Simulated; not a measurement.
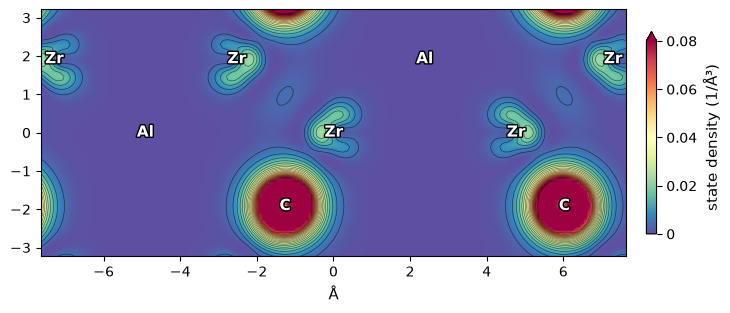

Figure. Zr₂AlC. Density of the Kohn–Sham states from −10.3 to −9.4 eV about the Fermi level (a separate group of bands), scaled to one electron a cell: a map on the (110) plane of the conventional cell.

Space group P6_3/mmc. The cell comes from a database of computed structures, not from a measurement.

Theory: DFT PBE, scalar-relativistic, plane waves, PAW.

In a PAW calculation such maps are meaningful between the atoms, not at the nuclei.

Q: Which atoms and orbitals make up these states?

A: Löwdin projections on the PAW files' atomic orbitals give C 2s (60 %), Zr 4d (20 %) and Zr 5s (15 %).
- In space (atomic cells sized by Bader volumes) the density divides as C about 75 %, Zr about 20 % and Al little.
- It nearly vanishes midway along the shortest Al–Zr contact.
- The group holds 4 electrons when full, in the cell of the calculation (8 atoms).
- Little of the density lies between the atoms' surroundings.

Run time: 16 s on 2 threads of Arm Neoverse N1, on a shared host, peak memory 0.54 GiB.
